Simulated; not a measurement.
## Single-point calculation of Ta36BN17 (part 1 of 2)

System: Ta36BN17 (defect cell, 54 atoms in the cell).
Method: DFT PBE, scalar-relativistic, plane waves, PAW, spin-polarised.

The structure derives from a Materials Project entry.

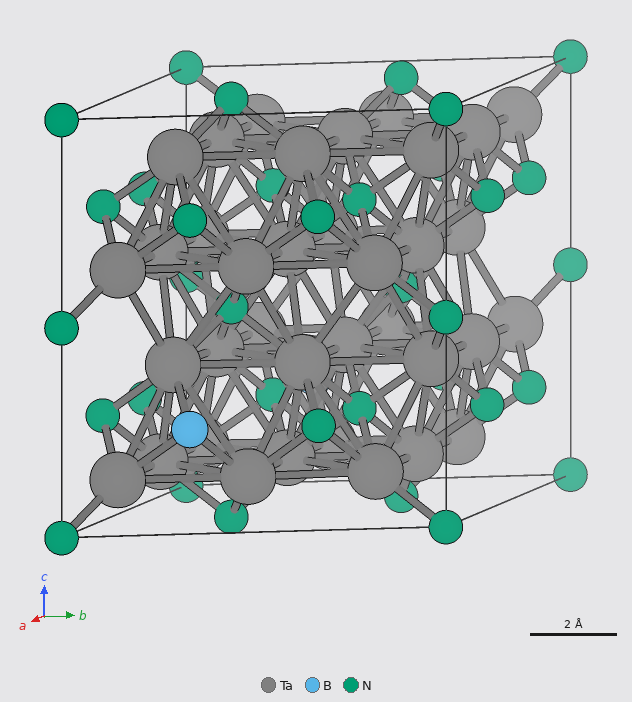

Fig. 1: The structure as given in the input (ball-and-stick view of the cell of the calculation, seen slightly off an axis). An atom can appear more than once, as a periodic image. Near neighbours in the periodic cell (some may lie outside the picture): Ta has 1 B at 2.20 Å, 2 N at 2.15 to 2.16 Å and 12 Ta at 2.98 to 3.15 Å; Ta has 3 N at 2.13 to 2.17 Å and 12 Ta at 2.98 to 3.08 Å; B has 6 Ta at 2.20 Å; N has 6 Ta at 2.13 to 2.17 Å.

**Key numbers**

```csv
quantity,value
outcome,converged
electrons treated,556
free energy,−364292.8118 eV
Fermi energy,19.743 eV
gap on the k-point mesh,none (metallic)
net moment of the cell,0.00 μB
integrated absolute moment,0.00 μB
largest force (length of the vector),0.012 eV/Å
hardware,"8 threads of Arm Neoverse V2, 24 GiB of memory available, shared host"
wall time,4 min (CPU time 31 min)
peak memory,8.4 GiB
```

**Remarks**

Warnings of the run: starting moments were lost or changed. Spin–orbit coupling is left out, which matters for Ta. The k-point mesh may be coarse for a cell of this size, so the results may not be converged.

**Input**
```yaml
crystal:
  lattice:
    - [7.944858, 4.586966, 0.0]
    - [-7.944858, 4.586966, 0.0]
    - [0.0, 0.0, 9.878365]
  atoms:
    - { symbol: Ta, position: [0.10851253, 0.5579034463, 0.3792776513], spin: 0.2 }
    - { symbol: Ta, position: [0.1126349615, 0.5553528132, 0.8766674225] }
    - { symbol: Ta, position: [0.4471932194, 0.2224119022, 0.3759125841] }
    - { symbol: Ta, position: [0.4447032706, 0.2224927192, 0.8769912374] }
    - { symbol: Ta, position: [0.7792111308, 0.8887729959, 0.3767663981] }
    - { symbol: Ta, position: [0.7791269175, 0.8886858141, 0.8757093714] }
    - { symbol: Ta, position: [0.1162089414, 0.2241502244, 0.3793264083], spin: 0.2 }
    - { symbol: Ta, position: [0.1096707291, 0.2201904432, 0.8766941855] }
    - { symbol: Ta, position: [0.4420064258, 0.8854264042, 0.375865777] }
    - { symbol: Ta, position: [0.4448318548, 0.8881786139, 0.8770784883] }
    - { symbol: Ta, position: [0.776278361, 0.5533760306, 0.3766469471] }
    - { symbol: Ta, position: [0.7764590112, 0.5536919113, 0.8757741478] }
    - { symbol: Ta, position: [0.1102834514, 0.8906747488, 0.3758946075] }
    - { symbol: Ta, position: [0.1101769406, 0.8879977187, 0.8770173932] }
    - { symbol: Ta, position: [0.4438615885, 0.5563454892, 0.3766302773] }
    - { symbol: Ta, position: [0.4440796837, 0.5563083436, 0.8757891816] }
    - { symbol: Ta, position: [0.774744379, 0.21651702, 0.379187205], spin: 0.2 }
    - { symbol: Ta, position: [0.7775645672, 0.2231537345, 0.876762413] }
    - { symbol: Ta, position: [0.2204326075, 0.1093053168, 0.1232287077] }
    - { symbol: Ta, position: [0.2206957718, 0.1094591156, 0.6241526514] }
    - { symbol: Ta, position: [0.5525286173, 0.7750765497, 0.1240578407] }
    - { symbol: Ta, position: [0.5550878682, 0.7776975731, 0.6228481741] }
    - { symbol: Ta, position: [0.8911472074, 0.4491679563, 0.1206861338], spin: 0.2 }
    - { symbol: Ta, position: [0.8871561789, 0.4425443618, 0.6231969912] }
    - { symbol: Ta, position: [0.2249798869, 0.441547539, 0.1206564788], spin: 0.2 }
    - { symbol: Ta, position: [0.2223428775, 0.4455142705, 0.6231679965] }
    - { symbol: Ta, position: [0.5558700883, 0.1123905642, 0.1232363762] }
    - { symbol: Ta, position: [0.5556685954, 0.1120420009, 0.6241349133] }
    - { symbol: Ta, position: [0.8894233897, 0.7801768587, 0.1239760967] }
    - { symbol: Ta, position: [0.8896013789, 0.7776726063, 0.6229246757] }
    - { symbol: Ta, position: [0.2234131672, 0.776919096, 0.1232540263] }
    - { symbol: Ta, position: [0.2233376861, 0.777083583, 0.6241853812] }
    - { symbol: Ta, position: [0.5576394257, 0.4433007006, 0.1239831926] }
    - { symbol: Ta, position: [0.5550768242, 0.4432565557, 0.6228996814] }
    - { symbol: Ta, position: [0.883486766, 0.1077320574, 0.1206586738], spin: 0.2 }
    - { symbol: Ta, position: [0.8901502041, 0.1103821338, 0.6232441743] }
    - { symbol: B, position: [-0.0001222059, 0.3327979262, 0.2499677822], spin: 0.2 }
    - { symbol: "N", position: [-8.21228e-05, 0.3328734639, 0.7499337908] }
    - { symbol: "N", position: [0.3332355733, -0.0004713731, 0.2497373901] }
    - { symbol: "N", position: [0.3332419589, -0.0004830467, 0.7506156466] }
    - { symbol: "N", position: [0.6665751742, 0.666216644, 0.2501824041] }
    - { symbol: "N", position: [0.6665480642, 0.6661849413, 0.7492923631] }
    - { symbol: "N", position: [-9.88185e-05, 0.6679376388, 0.2499287167] }
    - { symbol: "N", position: [-0.0001383023, 0.6657529805, 0.7499622187] }
    - { symbol: "N", position: [0.3349019314, 0.3327663608, 0.2499357147] }
    - { symbol: "N", position: [0.3328456334, 0.3328789034, 0.7499684763] }
    - { symbol: "N", position: [0.6648516753, -0.0022019218, 0.2499804792] }
    - { symbol: "N", position: [0.6669473305, -5.21938e-05, 0.7499431735] }
    - { symbol: "N", position: [2.06101e-05, -0.0007787377, -0.0010246443] }
    - { symbol: "N", position: [-0.0002212877, -0.0009200468, 0.5009498702] }
    - { symbol: "N", position: [0.3335483601, 0.6666545829, -0.000980796] }
    - { symbol: "N", position: [0.3336488002, 0.6665189563, 0.5009173806] }
    - { symbol: "N", position: [0.6661169774, 0.332754476, -0.0010403093] }
    - { symbol: "N", position: [0.6662060974, 0.3329761864, 0.5009112004] }
magnetization:
  spin_polarized: true
basis:
  ecutwfc: 420
  fft_grid_basis: typed
kpoints:
  mp_grid: { grid: [3, 3, 1] }
hamiltonian:
  xc: pbe
  pseudopotentials: { kind: paw }
scf:
  occupations: { method: gaussian, width: 0.05 }
output:
  forces: true
  stress: false
  eigenvalues: true
  bader: true
  write_density: true
  volumetric_format: npy
  populations: true
```

Launch command:
```bash
dft run input.yaml --threads 8 --pin off --max-ram 16384MiB --backend cpu --events-out ev --progress --plain --runs-dir out
```

**Log**
```
Engine: dft, aarch64-unknown-linux-gnu
Pseudopotentials: kind: paw
Pseudopotential: Ta, paw, valence charge 13, recommended cutoff 420 eV (normal), Ta.paw
Pseudopotential: B, paw, valence charge 3, recommended cutoff 420 eV (normal), B.paw
Pseudopotential: N, paw, valence charge 5, recommended cutoff 420 eV (normal), N.paw
Functional definition: PBE
  parameter kappa = 0.804
  parameter beta = 0.06672455060314922
  exchange = pbe_x(kappa = kappa, mu = beta*pi^2/3)
  correlation = pbe_c(beta = beta)
Crystal: 54 atoms, lattice volume = 719.990 Å³
Basis set: ecut = 420 eV, 14121 PW (Γ), exchange–correlation on 128×128×144 points (8 copies of the dense FFT grid, shifted against one another)
Bands: 335, of which v1, the nominal top of the filled ones, is band 278 counted from 1 (277 counted from 0)
Symmetry: 1 space group operations
Space group: P1 (ITA 1), of the structure as read, at distance tolerance 9.0e-5 Å
Magnetic group: BNS 1.1 (UNI 1), of the structure as read, at distance tolerance 9.0e-5 Å
k-points: 5 of 9 (time reversal used)
Non-local potential: Ta, projectors of the file, l = 0: 3, l = 1: 2, l = 2: 2, l = 3: 1
Non-local potential: B, projectors of the file, l = 0: 2, l = 1: 2, l = 2: 1
Non-local potential: N, projectors of the file, l = 0: 2, l = 1: 2, l = 2: 1
PAW form: soft (Blöchl's): semilocal exchange-correlation on the pseudo side does not see the compensation charge
PAW one-centre angular grid: Ta, 590 points (default); XC on 64 Gauss nodes
PAW one-centre angular grid: B, 110 points (default); XC on 64 Gauss nodes
PAW one-centre angular grid: N, 110 points (default); XC on 64 Gauss nodes
Initial density: superposition of atomic densities (chi_scale 0.1, normalization cell, long waves kept (reshape's long-wave potential 0.28 eV rms))
Starting moments: Σ|m| = 1.4 μB on 7 of 54 sites
Initial wavefunctions: pseudopotential atomic-orbital guess
Functional: x = pbe(κ = 0.804, μ = 0.2195149727645171), c = pbe(β = 0.06672455060314922)
SCF iter   1: F=—  HF=-364290.321425 eV  |F-HF|=—  |Δ(HF+E_count)|=         —  Δρ=2.65e-2 (↑2.53e-2 ↓2.65e-2)  dr2=5.92e1  dr2_m=3.84e-2  M=0.188 μB ∫|m|=0.248 μB  β_m=0.30  ethr=3.10e-3  ⟨swp⟩=5.0  Hψ=12604  notcnv=0  defer=146
Mixer restart at iter 1: flushing history
preconditioner: auto → Kerker (q_TF=auto, 2.613 Å⁻¹)  [metal: Δε(μ)=0.009 eV  Ē_g=7.943 eV  σ=0.050 eV  W_gap=0.11  n_scr=212 (ndim 8)  ℏωp=22.7 eV  f_vac=0.000  D(μ)=34.87/eV (n_scr^D=326)]
spin=Collinear: Kerker preconditioning applied to the charge; magnetization (m = ρ↑ − ρ↓) channel mixes plain (no charge-response kernel on spin).
SCF iter   2: F=—  HF=-364293.602030 eV  |F-HF|=—  |Δ(HF+E_count)|=    3.28e0  Δρ=2.09e-2 (↑1.99e-2 ↓2.09e-2)  dr2=4.28e1  dr2_m=1.97e-2  M=0.153 μB ∫|m|=0.208 μB  β_m=0.65  ethr=3.10e-3  ⟨swp⟩=2.0  Hψ=4778  notcnv=0  defer=313
SCF iter   3: F=—  HF=-364290.937373 eV  |F-HF|=—  |Δ(HF+E_count)|=    2.66e0  Δρ=4.59e-3 (↑4.59e-3 ↓4.51e-3)  dr2=1.42e0  dr2_m=3.51e-4  M=0.002 μB ∫|m|=0.027 μB  β_m=0.72  ethr=3.10e-3  ⟨swp⟩=4.2  Hψ=5532  notcnv=0  defer=448
SCF iter   4: F=—  HF=-364292.481315 eV  |F-HF|=—  |Δ(HF+E_count)|=    1.54e0  Δρ=2.80e-3 (↑2.77e-3 ↓2.80e-3)  dr2=3.60e-1  dr2_m=2.82e-5  M=0.000 μB ∫|m|=0.011 μB  β_m=0.80  ethr=2.55e-4  ⟨swp⟩=2.0  Hψ=5164  notcnv=0  defer=454
SCF iter   5: F=—  HF=-364292.819075 eV  |F-HF|=—  |Δ(HF+E_count)|=   3.38e-1  Δρ=9.72e-4 (↑9.68e-4 ↓9.72e-4)  dr2=5.23e-2  dr2_m=1.57e-6  M=0.002 μB ∫|m|=0.005 μB  β_m=0.90  ethr=6.48e-5  ⟨swp⟩=2.0  Hψ=4794  notcnv=0  defer=454
SCF iter   6: F=—  HF=-364292.812776 eV  |F-HF|=—  |Δ(HF+E_count)|=   6.30e-3  Δρ=3.39e-4 (↑3.39e-4 ↓3.37e-4)  dr2=8.19e-3  dr2_m=4.16e-7  M=0.001 μB ∫|m|=0.002 μB  β_m=0.87  ethr=9.41e-6  ⟨swp⟩=2.0  Hψ=4560  notcnv=0  defer=454
SCF iter   7: F=—  HF=-364292.811872 eV  |F-HF|=—  |Δ(HF+E_count)|=   9.05e-4  Δρ=1.18e-4 (↑1.17e-4 ↓1.18e-4)  dr2=1.67e-3  dr2_m=4.44e-8  M=0.000 μB ∫|m|=0.001 μB  β_m=0.87  ethr=1.47e-6  ⟨swp⟩=2.0  Hψ=4564  notcnv=0  defer=454
SCF iter   8: F=—  HF=-364292.811784 eV  |F-HF|=—  |Δ(HF+E_count)|=   8.73e-5  Δρ=5.05e-5 (↑5.05e-5 ↓4.99e-5)  dr2=1.84e-4  dr2_m=5.83e-9  M=0.000 μB ∫|m|=0.000 μB  β_m=0.90  ethr=3.00e-7  ⟨swp⟩=2.0  Hψ=4636  notcnv=0  defer=454
SCF iter   9: F=—  HF=-364292.811785 eV  |F-HF|=—  |Δ(HF+E_count)|=   8.82e-7  Δρ=1.16e-5 (↑1.16e-5 ↓1.16e-5)  dr2=8.97e-6  dr2_m=4.54e-10  M=0.000 μB ∫|m|=0.000 μB  β_m=0.90  ethr=3.31e-8  ⟨swp⟩=2.0  Hψ=4634  notcnv=0  defer=454
SCF iter  10: F=—  HF=-364292.811796 eV  |F-HF|=—  |Δ(HF+E_count)|=   1.05e-5  Δρ=4.47e-6 (↑4.47e-6 ↓4.44e-6)  dr2=1.38e-6  dr2_m=6.79e-11  M=0.000 μB ∫|m|=0.000 μB  β_m=0.95  ethr=1.61e-9  ⟨swp⟩=2.0  Hψ=4588  notcnv=0  defer=454
SCF iter  11: F=—  HF=-364292.811795 eV  |F-HF|=—  |Δ(HF+E_count)|=   2.61e-7  Δρ=1.72e-6 (↑1.71e-6 ↓1.72e-6)  dr2=1.88e-7  dr2_m=3.88e-12  M=0.000 μB ∫|m|=0.000 μB  β_m=0.89  ethr=2.49e-10  ⟨swp⟩=2.0  Hψ=4612  notcnv=0  defer=454
SCF iter  12: F=—  HF=-364292.811796 eV  |F-HF|=—  |Δ(HF+E_count)|=   2.56e-8  Δρ=5.16e-7 (↑5.16e-7 ↓5.15e-7)  dr2=2.83e-8  dr2_m=7.58e-13  M=0.000 μB ∫|m|=0.000 μB  β_m=0.95  ethr=3.38e-11  ⟨swp⟩=2.0  Hψ=4692  notcnv=0  defer=454
SCF iter  13: F=-364292.811796 eV  HF=-364292.811796 eV  |F-HF|=2.04e-9  |Δ(HF+E_count)|=  7.57e-10  Δρ=2.67e-7 (↑2.65e-7 ↓2.67e-7)  dr2=2.78e-9  dr2_m=7.17e-14  M=0.000 μB ∫|m|=0.000 μB  ethr=5.10e-12  ⟨swp⟩=11.5  Hψ=15049  notcnv=0
SCF 1 converged in 13 iterations: F = -364292.811796 eV  dr2 = 2.78e-9
  greatest PAW one-centre occupation: 0.999 electrons in one spin orbital (limit 2), on the Ta atom at site 16 (counted from 0), in its partial waves of l = 0
```

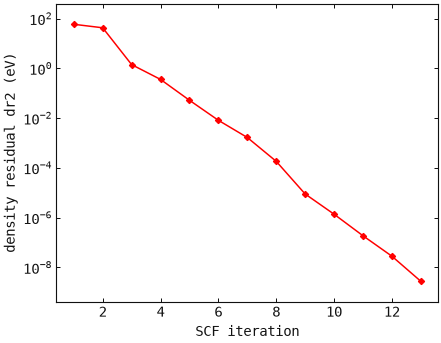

Fig. 2: Convergence of the self-consistent field: density residual dr2 against the SCF iteration. The residual falls at every step.

```
WARN: the starting moments were not kept: the SCF closed with an absolute magnetisation of 1.9e-6 μB, where they sum to 1.4 μB in size (7 sites). That is at most 0.1 of that sum. Measured as dr2_m measures the in/out step, that magnetisation stands 2.5e-14 eV from none, at or under the dr2_threshold of 1.0e-7 eV: it is no larger than a step whose dr2_m would equal this threshold. The system may hold no moment; this SCF shows only that its start led to no more than that. To try another start: raise the starting moments (crystal.atoms[].spin, magnetization.per_species, magnetization.initial_magnetization, or on a non-collinear deck that types none of these the spinor_matrix: blocks that start its atoms; where the total moment is fixed, keep their sum and leave initial_magnetization as it is; typed ones take the place of any that the run laid by itself, positive ones on a crystal's lanthanoids without a Hubbard term where scf.initial_density.shell_occupations: [] is typed) or, if the notice of its spin-set hold's release reads "site moments contracting" or "site moments show no strong build", lengthen the hold (scf.mixing.spin_hold: { on: { confirm: 4 } }). Each may lead to a state that holds a moment. A second SCF, from the converged charge density, with the starting moments and any scf.initial_density.shell_occupations laid on it anew, would have followed, and was not run: the deck does not ask for one (magnetization.retry_lost_moments is false, the default). To let it run, set magnetization.retry_lost_moments: true and run the deck again, where that key's refused combinations let it; where memory then withholds it, that run's warning says so.
SCF converged after 13 iterations
Magnetization: 0.0000 μB (278.0000 up, 278.0000 down)
Absolute magnetization: 0.0000 μB (∫|ρ↑−ρ↓|, with the PAW one-centre terms)
Spin contamination: 0.0000 ħ² per cell (⟨S²⟩ above its minimum at these occupations)
Per-site moments (μB) at R_I (Å): [(-1.0099789411521342e-8, 0.888985087252003), (2.732496497076444e-8, 0.8790534613279685), (1.6990296537528613e-10, 0.8801315590788327), (1.6328768375251318e-8, 0.8795165613789113), (-6.291577153005454e-9, 0.882373548751055), (2.082998041363634e-8, 0.8811127887188258), (-4.689367546784728e-9, 0.888764975757898), (2.2252942609245023e-8, 0.8790407593781767), (6.428625467957925e-9, 0.879975485101338), (3.021584117337224e-9, 0.879751642379879), (7.015614789337521e-9, 0.8821123050309719), (1.1037812487296611e-8, 0.8810438498899453), (3.0335499934702284e-8, 0.8799899689683196), (-1.427331295831388e-8, 0.8794016234207074), (3.488216087185942e-8, 0.882129153932441), (-1.3111310580180511e-8, 0.8809858232929487), (1.710419016158372e-8, 0.8887995896914462), (-5.418333821339306e-10, 0.879062051830636), (4.590226483514228e-9, 0.882119410268615), (6.905781999421024e-9, 0.8810289165828907), (-7.707944305554208e-10, 0.8801389499772898), (1.2341143622878695e-8, 0.8794985380286728), (-6.407824613535755e-9, 0.8888903683333537), (1.769238210100527e-8, 0.8790008943636046), (-1.1008553723712685e-8, 0.888902089086947), (2.3357782021325742e-8, 0.8790656486907288), (1.4177947499408545e-8, 0.8820448673882813), (-4.997008939529456e-9, 0.8811236311264663), (2.728618320380361e-9, 0.8802211259558792), (-4.6436891874595e-9, 0.8795146350600227), (3.396969562059501e-8, 0.8820429913479833), (-1.9761934964345797e-8, 0.8810691937915559), (3.286580046179048e-8, 0.8802189639145114), (-3.603430049370446e-8, 0.8795515360439262), (2.1944844202879573e-8, 0.8888387065804892), (-4.625318515101822e-9, 0.8789672025597819), (-3.994321581557372e-8, 0.9064714776233905), (-1.4579803273849782e-8, 0.8933806565990415), (-2.4395145900388966e-8, 0.8931678252337341), (-1.8811420862936646e-8, 0.8926559353369337), (-2.148747044156697e-8, 0.893038007482147), (-1.5950868564531385e-8, 0.8926980020469923), (-3.2769087985195668e-9, 0.8895327349319306), (-1.689445776271452e-8, 0.8934010363249603), (-2.226030575548638e-9, 0.8895153390299059), (-1.5671842636712128e-8, 0.8935355904439728), (-3.3773422678074244e-9, 0.8893815863522461), (-1.7899882592151727e-8, 0.8934583426474548), (-3.4696781619015617e-9, 0.8790407593781767), (-1.284024464397288e-9, 0.8789672025597819), (-4.251784267566001e-9, 0.8790534613279685), (-2.560179543858786e-9, 0.8790656486907288), (-3.6253957030559226e-9, 0.879062051830636), (1.2275922696099292e-9, 0.8790008943636046)]
Free energy (F): -364292.811796 eV
Harris-Foulkes:  -364292.811796 eV  (|F-HF|=2.04e-9)
Internal energy: -364292.778108 eV  (E = F + TS)
E sigma→0 (E₀):  -364292.794952 eV
Entropy (-TS):   -0.033687 eV (-0.624 meV/atom)
Fermi energy:    19.742511 eV
--- Per-component energies (eV) ---
  E_band       = -3028.808200
  E_kinetic    = 15519.259860
  E_local      = -21807.940894  (includes V_loc(G=0)·N_el)
  E_nonlocal   = 1301.437277
  E_hartree    = 7549.247665
  E_xc         = -8951.938881
  E_vxc        = -8728.464728  (∫ρ·V_xc dr)
  E_paw        = -304530.813774  (= ΣΔE_a)
  E_vpaw       = -4411.602404  (= ΣTr[D̂ρ^β])
  E_aug_tail   = 0.007502  (compensation charges beyond the density's cutoff)
  E_ewald      = -53372.036862
  E_smearing   = -0.033687  (= −TS)
  E_closure    = 0.000000  (closes the sum)
  Σ components = -364292.811796   (vs F -364292.811796, Δ=0.00e0)
--- Forces (eV/Å), atoms counted from 1 ---
  atom   1  Ta    -0.00099005     0.00212054    -0.00202831
  atom   2  Ta    -0.00062545    -0.00218984     0.00439935
  atom   3  Ta     0.00155962    -0.00058711    -0.00135437
  atom   4  Ta    -0.00364787     0.00158668     0.00340573
  atom   5  Ta     0.01096617     0.00537668    -0.00179962
  atom   6  Ta     0.00336079    -0.00028556    -0.00463794
  atom   7  Ta     0.00370161     0.00074812    -0.00857737
  atom   8  Ta     0.00089461     0.00044789     0.00183921
  atom   9  Ta    -0.00159238     0.00569733     0.00013348
  atom  10  Ta     0.00179885    -0.00647462    -0.00163455
  atom  11  Ta     0.00458383     0.00487160     0.00166286
  atom  12  Ta     0.00622382    -0.00293648    -0.00473321
  atom  13  Ta     0.00417453    -0.00394791    -0.00177148
  atom  14  Ta     0.00969843     0.00690264    -0.00226491
  atom  15  Ta     0.00219002     0.00319791     0.00206688
  atom  16  Ta     0.00466374     0.00314287    -0.00940208
  atom  17  Ta     0.00626302     0.00082411     0.00724336
  atom  18  Ta    -0.00449339    -0.00546024    -0.00652000
  atom  19  Ta    -0.00251208    -0.00083039    -0.00304630
  atom  20  Ta     0.00337670    -0.00180785     0.00965563
  atom  21  Ta    -0.00228465    -0.00231249    -0.00044617
  atom  22  Ta     0.00073514     0.00324716     0.00374743
  atom  23  Ta    -0.00134664     0.00643771    -0.00079453
  atom  24  Ta    -0.00164380     0.00647686    -0.00032572
  atom  25  Ta    -0.00689344    -0.00515853     0.00091037
  atom  26  Ta    -0.00349549     0.00118248     0.00430594
  atom  27  Ta    -0.00023196    -0.00705540     0.00246805
  atom  28  Ta    -0.00091836     0.00385120     0.00612148
  atom  29  Ta    -0.00252170     0.00206207     0.00314178
  atom  30  Ta    -0.00155928    -0.00494119    -0.00340047
  atom  31  Ta    -0.00112352    -0.00177039    -0.00308118
  atom  32  Ta     0.00035231    -0.00337957     0.00101060
  atom  33  Ta     0.00319306     0.00132146     0.00219235
  atom  34  Ta    -0.00090402    -0.00471240    -0.00252070
  atom  35  Ta    -0.00055441     0.00303716    -0.00314753
  atom  36  Ta    -0.00508672     0.00062918     0.00017078
  atom  37  B     -0.00383145     0.00504713    -0.00227590
  atom  38  N     -0.00035843     0.00019050     0.00184871
  atom  39  N     -0.00349056    -0.00118949    -0.00090522
  atom  40  N     -0.00178628    -0.00080761    -0.00224564
  atom  41  N     -0.00220714    -0.00266051     0.00002536
  atom  42  N     -0.00241735     0.00116595     0.00489915
  atom  43  N     -0.00137748    -0.00532397     0.00447556
  atom  44  N     -0.00074938     0.00326647    -0.00083114
  atom  45  N     -0.00593705     0.00336298     0.00371597
  atom  46  N      0.00068031     0.00175471    -0.00184048
  atom  47  N     -0.00422645    -0.00373648    -0.00228070
  atom  48  N      0.00096196    -0.00149157     0.00158560
  atom  49  N     -0.00032644    -0.00555106     0.00098091
  atom  50  N     -0.00007444    -0.00360012    -0.00092468
  atom  51  N      0.00239189     0.00300152    -0.00177974
```
